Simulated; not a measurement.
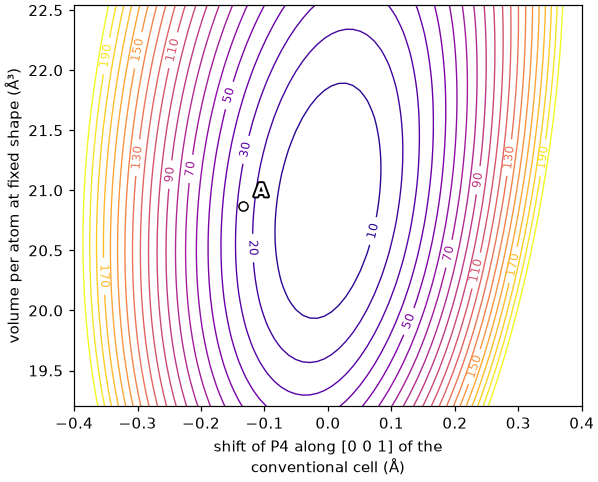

CaCd₂P₂ (P-3m1, No. 164; 5 atoms in the cell). The energy is mapped over a free internal coordinate and the cell. The first coordinate is: shift of P4 along [0 0 1] of the conventional cell, Cartesian (0 0 1), its symmetry partners moved as symmetry demands (measured in the relaxed cell); the second: volume per atom at fixed shape. Nothing is relaxed (all other coordinates fixed). The grid has 7 × 7 points. Points are written as (first, second). Energies are in meV/atom, from the lowest grid point. These are results of DFT LDA, scalar-relativistic, plane waves, PAW, not measurements. Settings: cutoff 420 eV, k-mesh 9×9×4 in the order of the run's cell vectors, gaussian smearing 0.05 eV, no spin polarisation.

Drawn: contour lines labelled in meV/atom (none above 200), the point A. Between grid points the surface is interpolated.

Which way does the force act at A, and how strong is it?

A, at (−0.133 Å, 20.87 Å³), is not a stationary point. The computed force is 380 meV/atom for each Å towards larger values of the first coordinate and 6.6 meV/atom for each Å³ towards smaller values of volume per atom at fixed shape.

Time and hardware: the run behind this (5 atoms in its input) took 4.7 min (wall time) on one thread of Intel Xeon Platinum 8375C (Ice Lake). Launch command: `dft run input.yaml --threads 1 --pin off --max-ram 2048MiB --backend cpu --events-out ev --progress --plain --runs-dir out`. The host was shared with other jobs. The program was a development build.
